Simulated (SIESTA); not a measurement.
**A series of single points on TiAl**

System: TiAl (P4/mmm, 2 atoms in the cell).
Method: Kohn-Sham DFT of a periodic cell, LDA, PseudoDojo 0.4 standard, converted to PSML, no spin polarisation (SIESTA 5.4.2).

The 7 runs differ only in the geometry, by an even scaling of the cell at fixed fractional positions. The structure derives from an entry of the Crystallography Open Database.

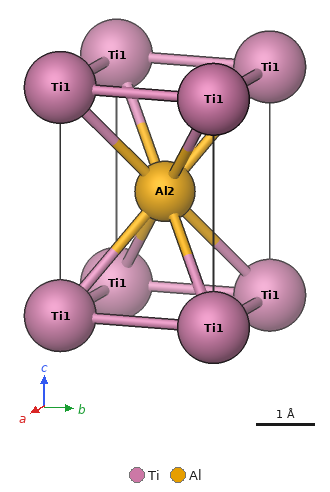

Figure 1. The structure of run 4 (ball-and-stick view of the cell of the calculation, seen slightly off an axis; atoms are numbered from 1 in the order of the input). An atom can appear more than once, as a periodic image.

## Input of run 4
```
SystemName                      TiAl
SystemLabel                     TiAl
NumberOfSpecies                 2
NumberOfAtoms                   2
%block ChemicalSpeciesLabel
  1  22 Ti
  2  13 Al
%endblock ChemicalSpeciesLabel

LatticeConstant                 1.0 Ang
%block LatticeVectors
     2.8373000000     0.0000000000     0.0000000000
     0.0000000000     2.8373000000     0.0000000000
     0.0000000000     0.0000000000     4.0591000000
%endblock LatticeVectors
AtomicCoordinatesFormat         Fractional
%block AtomicCoordinatesAndAtomicSpecies
     0.0000000000     0.0000000000     0.0000000000  1  Ti
     0.5000000000     0.5000000000     0.5000000000  2  Al
%endblock AtomicCoordinatesAndAtomicSpecies

%block kgrid.MonkhorstPack
    9   0   0  0.0
    0   9   0  0.0
    0   0   7  0.0
%endblock kgrid.MonkhorstPack
XC.Functional                   LDA
XC.Authors                      PW92
PAO.BasisSize                   DZP
PAO.EnergyShift                 0.003 Ry
Mesh.Cutoff                     800 Ry
OccupationFunction              FD
ElectronicTemperature           0.05 eV
MaxSCFIterations                120
SCF.MustConverge                false
SCF.Mixer.Method                Pulay
SCF.Mixer.Weight                0.25
SCF.Mixer.History               8
SCF.DM.Tolerance                5.0e-05
SCF.H.Tolerance                 1.0e-03 eV
WriteForces                     true
Charge.Mulliken                 end
%block PAO.Basis
  Ti 5
  n=3 0 2
    3.157 0.000
  n=4 0 2
    8.686 0.000
  n=3 1 2
    3.575 0.000
  n=4 1 1
    8.686
  n=3 2 2
    6.229 0.000
%endblock PAO.Basis
```

Command:
```bash
siesta TiAl.fdf > TiAl.out 2>&1
```

Run 6 differs from it as follows:
```diff
-     2.8373000000     0.0000000000     0.0000000000
-     0.0000000000     2.8373000000     0.0000000000
-     0.0000000000     0.0000000000     4.0591000000
+     2.8746371765     0.0000000000     0.0000000000
+     0.0000000000     2.8746371765     0.0000000000
+     0.0000000000     0.0000000000     4.1125153360
```

## Results, with one run withheld

| run | volume per atom (Å³) | free energy per atom, from the lowest run given (meV) | pressure (GPa) |
| --- | --- | --- | --- |
| 1 | 15.358 | 0.00 | 0.11 |
| 2 | 15.685 | 2.58 | −2.58 |
| 3 | 16.012 | 10.32 | −4.93 |
| 4 | 16.338 | 22.60 | −7.06 |
| 5 | 16.665 | 38.95 | −8.97 |
| 6 | 16.992 | ? | ? |
| 7 | 17.319 | 82.55 | −12.20 |

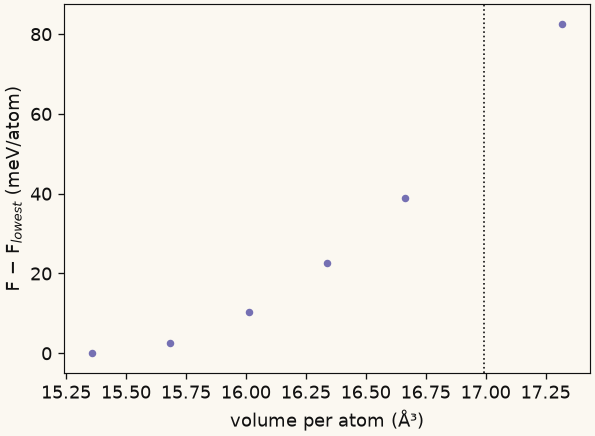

Figure 2. Free energy per atom of the runs given; the dotted line marks run 6.

Estimate the energy of run 6 from the others.

A cubic polynomial in V^(−2/3) (the Birch–Murnaghan form), fitted to the 6 runs given, misses them by at most 0.03 meV per atom. With x = V^(−2/3) − 0.15614 Å⁻², it reads F = 17.165 − 6069.2 x + 5.3587e+05 x² + 56418 x³ (meV per atom). At run 6 it gives 59.09 meV per atom, and the run itself gives 59.10. The slope of the fit gives a pressure −dF/dV of −10.70 GPa there, and the run prints −10.73 GPa. The fit has its minimum at 15.365 Å³ per atom, where V d²F/dV² gives 130 GPa. Cell shape and fractional positions are held, so this is the stiffness under even scaling; the relaxed bulk modulus wasn't computed.

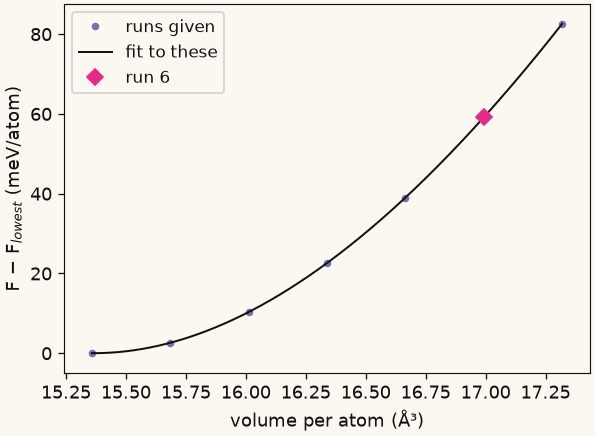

Figure 3. The fit and the withheld run.

## Some lines of the output (run 6)
```
[...]
outcell: Cell volume (Ang**3)        :     33.9839
stepf: Fermi-Dirac step function
siesta: Etot    =     -1678.901630
siesta: FreeEng =     -1678.917556
        iscf     Eharris(eV)        E_KS(eV)     FreeEng(eV)     dDmax    Ef(eV) dHmax(eV)
siesta: E_KS(eV) =            -1679.6380
siesta: E_KS - E_eggbox =     -1679.6380
siesta: Etot    =     -1679.637964
siesta: FreeEng =     -1679.655102
siesta:         Fermi =      -6.909353
siesta: Cell volume =         33.983930 Ang**3
    Orbital volume contribution        =           3.324666 eV
```

Notes: Points of doubt noted for this run: mulliken charges of long orbitals. With a small basis of atomic orbitals these values can differ much from converged plane-wave results.

Cost: 7 timed runs behind this (LDA single point; inputs of 2 atoms) took 79 to 91 s of wall time each (median 84 s), on one thread of Intel Xeon 6975P-C (Granite Rapids). Launch command of the longest: `siesta < TiAl.fdf > TiAl.out 2>&1`. The hosts were shared with other jobs, which can slow a run.
